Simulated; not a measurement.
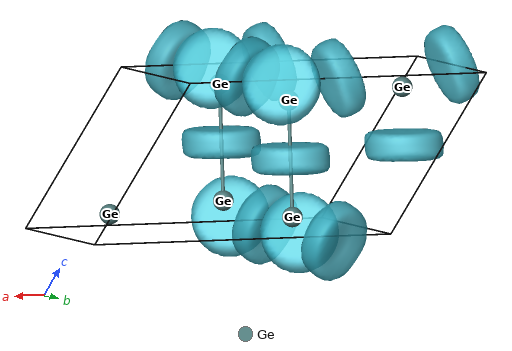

*Ge. Isosurface of the electron localisation function at 0.55 (cyan), seen at an oblique angle. Only the valence region is drawn (cores and ρ < 0.01 e/Å³ removed). Sticks mark near contacts.*

Space group C2/m; a cell that goes back to a database of computed crystals (as listed there, or changed since), not necessarily the ambient phase.

Level of theory: DFT PBEsol, scalar-relativistic, plane waves, PAW.

In a PAW calculation such maps are meaningful between the atoms, not at the nuclei.

Identify the bonds, lone pairs and shells in this picture.

The ELF exceeds this value in eight regions between bonded Ge–Ge atoms, counted in one cell of 4 atoms. Regions shared between cells count once. Profiles from the grid: Ge–Ge (2.43 Å): the ELF peaks at about 0.75 between the atoms. Ge–Ge (2.49 Å): the ELF peaks at about 0.75 between the atoms.

Metal or insulator at this level of theory?

It is gapless in this calculation (a metal or semimetal).

The PBEsol relaxation behind this (4 atoms in its input) took 4.2 min of wall time on one thread of Arm Neoverse V2, with a peak memory of 1.3 GiB. The host was shared, so the time is rough. The program was a development build.
